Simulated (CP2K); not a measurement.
**MgB2: 6 runs along one coordinate**

System: MgB2 (P6/mmm, 3 atoms in the cell).
Method: Kohn-Sham DFT of a periodic cell, PBEsol, GTH-PBE with UZH-TZVP basis, no spin polarisation (CP2K 2026.2).

The 6 runs differ only in the geometry, by an even scaling of the cell at fixed fractional positions. The structure derives from an entry of the Crystallography Open Database.

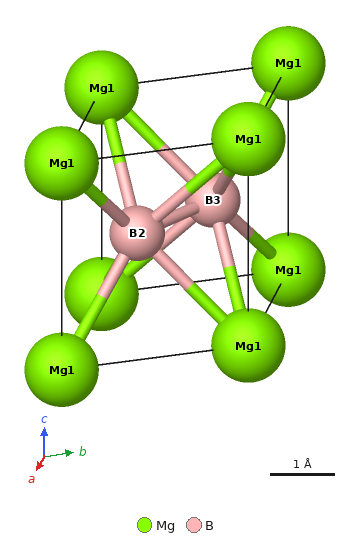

Figure 1. The structure of run 4 (ball-and-stick view of the cell of the calculation, seen at an oblique angle; atoms are numbered from 1 in the order of the input).

**Input of run 4**
```
&GLOBAL
  PROJECT mgb2_eos
  RUN_TYPE ENERGY_FORCE
  PRINT_LEVEL LOW
&END GLOBAL
&FORCE_EVAL
  METHOD QS
  STRESS_TENSOR ANALYTICAL
  &DFT
    BASIS_SET_FILE_NAME BASIS_MOLOPT_UZH
    POTENTIAL_FILE_NAME POTENTIAL_UZH
    WFN_RESTART_FILE_NAME previous-RESTART.kp
    &MGRID
      CUTOFF 1400
      REL_CUTOFF 60
      NGRIDS 4
    &END MGRID
    &QS
      METHOD GPW
      EPS_DEFAULT 1.0E-10
    &END QS
    &KPOINTS
      SCHEME MONKHORST-PACK 10 10 8
      GAMMA_CENTERED T
      SYMMETRY T
      SYMMETRY_BACKEND SPGLIB
    &END KPOINTS
    &SCF
      SCF_GUESS RESTART
      EPS_SCF 1.0E-6
      MAX_SCF 100
      ADDED_MOS 12
      CHOLESKY OFF
      EPS_EIGVAL 1.0E-7
      &DIAGONALIZATION ON
        ALGORITHM STANDARD
      &END DIAGONALIZATION
      &MIXING ON
        METHOD BROYDEN_MIXING
        ALPHA 0.4
        BETA 1.5
        NBUFFER 8
      &END MIXING
      &SMEAR ON
        METHOD FERMI_DIRAC
        ELECTRONIC_TEMPERATURE [K] 580.226
      &END SMEAR
    &END SCF
    &XC
      &XC_FUNCTIONAL
        &GGA_X_PBE_SOL
        &END GGA_X_PBE_SOL
        &GGA_C_PBE_SOL
        &END GGA_C_PBE_SOL
      &END XC_FUNCTIONAL
    &END XC
    &PRINT
      &KPOINTS ON
      &END KPOINTS
      &MULLIKEN ON
      &END MULLIKEN
      &MO ON
        ENERGIES T
        OCCUPATION_NUMBERS T
        &EACH
          QS_SCF 0
        &END EACH
        ADD_LAST NUMERIC
      &END MO
    &END PRINT
  &END DFT
  &SUBSYS
    &CELL
      A 3.1054310590 0.0000000000 0.0000000000
      B -1.5527155295 2.6893821868 0.0000000000
      C 0.0000000000 0.0000000000 3.5463318058
      PERIODIC XYZ
    &END CELL
    &COORD
      SCALED
      Mg  0.0000000000 0.0000000000 0.0000000000
      B   0.6666666667 0.3333333333 0.5000000000
      B   0.3333333333 0.6666666667 0.5000000000
    &END COORD
    &KIND Mg
      BASIS_SET TZVP-MOLOPT-PBE-GTH-q10
      POTENTIAL GTH-PBE-q10
    &END KIND
    &KIND B
      BASIS_SET TZVP-MOLOPT-PBE-GTH-q3
      POTENTIAL GTH-PBE-q3
    &END KIND
    &PRINT
      &ATOMIC_COORDINATES ON
      &END ATOMIC_COORDINATES
      &CELL ON
      &END CELL
      &SYMMETRY ON
      &END SYMMETRY
    &END PRINT
  &END SUBSYS
  &PRINT
    &FORCES ON
    &END FORCES
    &STRESS_TENSOR ON
    &END STRESS_TENSOR
  &END PRINT
&END FORCE_EVAL
```

Command:
```bash
OMP_NUM_THREADS=1 cp2k.psmp -i mgb2_eos.inp -o mgb2_eos.out
```

Run 2 differs from it as follows:
```diff
-      A 3.1054310590 0.0000000000 0.0000000000
-      B -1.5527155295 2.6893821868 0.0000000000
-      C 0.0000000000 0.0000000000 3.5463318058
+      A 3.0433056997 0.0000000000 0.0000000000
+      B -1.5216528499 2.6355800475 0.0000000000
+      C 0.0000000000 0.0000000000 3.4753860551
```

**Results, with one run withheld**

| run | volume per atom (Å³) | free energy per atom, from the lowest run given (meV) | pressure (GPa) |
| --- | --- | --- | --- |
| 1 | 9.098 | 13.68 | 9.35 |
| 2 | 9.292 | ? | ? |
| 3 | 9.485 | 0.00 | 2.19 |
| 4 | 9.873 | 2.14 | −3.79 |
| 5 | 10.066 | 8.26 | −6.39 |
| 6 | 10.260 | 17.43 | −8.77 |

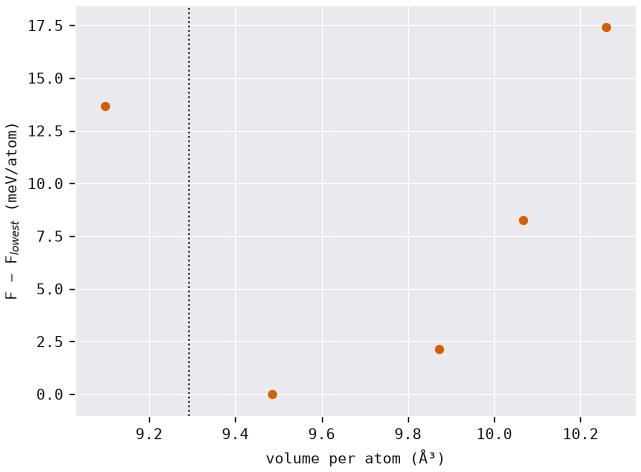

Figure 2. Free energy per atom of the runs given; the dotted line marks run 2.

What should run 2 give?

A cubic polynomial in V^(−2/3) (the Birch–Murnaghan form), fitted to the 5 runs given, misses them by under 0.01 meV per atom. With x = V^(−2/3) − 0.21924 Å⁻², it reads F = −0.1919 − 778.4 x + 2.1125e+05 x² − 2.1556e+05 x³ (meV per atom). At run 2 it gives 4.66 meV per atom, and the run itself gives 4.70. The slope of the fit gives a pressure −dF/dV of 5.60 GPa there, and the run prints 5.61 GPa. The fit has its minimum at 9.620 Å³ per atom, where V d²F/dV² gives 152 GPa. Cell shape and fractional positions are held, so this is the stiffness under even scaling; the relaxed bulk modulus wasn't computed.

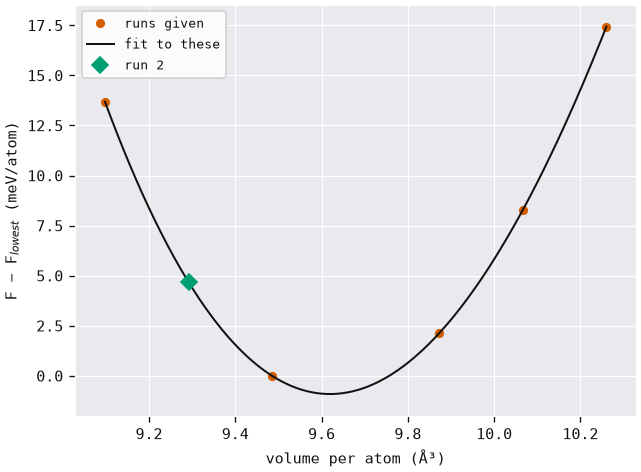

Figure 3. The fit and the withheld run.

**Some lines of the output (run 2)**
```
[...]
 CELL| Volume [angstrom^3]:                                            27.875640
 CELL_REF| Volume [angstrom^3]:                                        27.875640
                        Smear method:                                FERMI_DIRAC
  Step     Update method      Time    Convergence         Total energy    Change
  Fermi energy:                                                 0.30283396537956
  Total energy:                                               -68.84631121073626
  Total energy (extrapolated to T->0):                        -68.84619639147853
 MO| E(Fermi):            0.302834 a.u.          8.240531 eV
 MO| Band gap:            0.065731 a.u.          1.788621 eV
 MO| Band gap:            0.066519 a.u.          1.810078 eV
 MO| Band gap:            0.052448 a.u.          1.427177 eV
 MO| Band gap:            0.053451 a.u.          1.454476 eV
 MO| Band gap:            0.078632 a.u.          2.139680 eV
 MO| Band gap:            0.106548 a.u.          2.899330 eV
```

Time and hardware: 6 timed runs behind this (PBEsol single point; inputs of 3 atoms) took 51 to 77 s of wall time each (median 73 s), on one thread of Arm Neoverse V2. The hosts were shared with other jobs.
